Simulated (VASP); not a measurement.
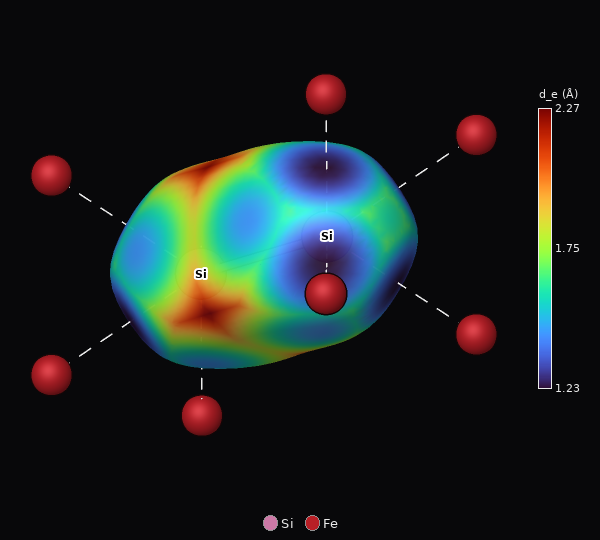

Hirshfeld surface computed for one Si₂ unit (covalently bonded non-metal atoms) in FeSi₂ in space group P4/mmm, coloured by d_e. Dashed lines lead to the closest neighbours outside.

The surface is where the fragment's share of the procrystal density (the sum of the densities of spherically averaged neutral Hartree-Fock atoms) equals one half. d_i and d_e are the distances from the surface to the nearest nucleus inside and outside.

Source of the atomic positions: an entry of the Crystallography Open Database, as set up for an electronic-structure calculation.

```
CELL_PARAMETERS angstrom
2.68400 0.00000 0.00000
0.00000 2.68400 0.00000
0.00000 0.00000 5.12800
ATOMIC_POSITIONS crystal
Fe 0.00000 0.00000 0.00000
Si 0.50000 0.50000 0.73000
Si 0.50000 0.50000 0.27000
```

Question: What is the shortest distance from the fragment to an atom outside it?

Answer: Si–Fe, 2.35 Å.

Question: How is the surface shared among contacts (nearest atom inside ··· nearest atom outside)?

Answer: Si···Si 54 %, Si···Fe 46 %. The surface faces 16 neighbours with more than 2 % of its area each: 8 Si + 8 Fe.

Question: Give the size and shape of the surface.

Answer: It encloses about 20.1 Å³, has an area of about 38 Å² and a globularity of 0.95 (1 for a sphere).

The PBE single point behind this (3 atoms in its input) needed 90 s on one MPI rank of Intel Xeon Platinum 8488C (Sapphire Rapids). Launch command: `mpirun -np 1 vasp_std > vasp.out`. The host was shared with other jobs, which can slow a run.
